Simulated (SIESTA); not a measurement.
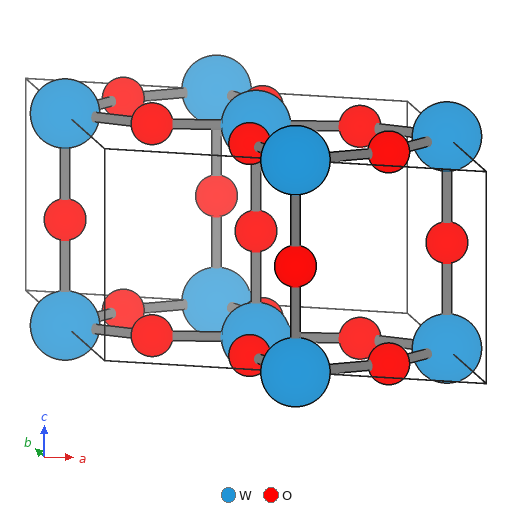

System: WO₃, space group P6/mmm (No. 191). The picture shows the conventional cell.

The given structure:
```xyz
12
Lattice="7.2980 0.0000 0.0000 -3.6490 6.3203 0.0000 0.0000 0.0000 3.8990" Properties=species:S:1:pos:R:3 pbc="T T T"
W    -1.8245    3.1601    0.0000
W     1.8245    3.1601    0.0000
W     3.6490    0.0000    0.0000
O     2.3208    1.3399    0.0000
O    -1.3282    4.9804    0.0000
O     3.6490    3.6405    0.0000
O     1.3282    4.9804    0.0000
O     4.9772    1.3399    0.0000
O     0.0000    2.6798    0.0000
O    -1.8245    3.1601    1.9495
O     1.8245    3.1601    1.9495
O     3.6490    0.0000    1.9495
```

How it was computed, with SIESTA 5.4.2: DFT in numerical atomic orbitals with pseudopotentials, no spin polarisation; energies at scaled volumes of the given cell, shape and fractions fixed, counted from the fit's minimum, third-order Birch-Murnaghan fit. Level: PBEsol.

- k mesh: 3×3×5
- occupations: Fermi–Dirac
- smearing width: 0.05 eV
- potentials: PseudoDojo 0.4 standard, converted to PSML, two zetas on semicore shells
- program settings: basis DZP, mesh cutoff 800 Ry

What does the calculation give for the energy against volume? The volume takes the values 14.09, 14.39, 14.69, 14.99, 15.29, 15.59, 15.89 Å³/atom.

A third-order Birch–Murnaghan fit gives V0 = 15.39 Å³/atom, B0 = 213 GPa and B′ = 4.6. The energy is 85.84 meV/atom at volume 14.09 Å³/atom and 10.11 meV/atom at 15.89 Å³/atom; the lowest computed point is at volume 15.29 Å³/atom (0.44 meV/atom).

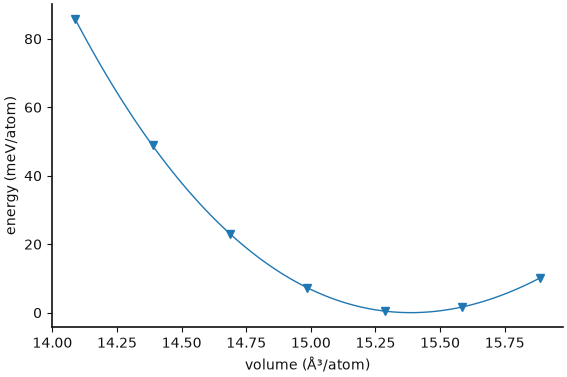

Keep in mind: mulliken charges of long orbitals; short basis over semicore shells; the atomic fractions, and in a volume scan the shape, are frozen while scaling, which makes layered, chain and framework solids too stiff.

Time and hardware: the PBEsol equation of state behind this (12 atoms in its input) took 12 min of wall time on one thread of Arm Neoverse V2. The host was shared with other jobs, which can slow a run.
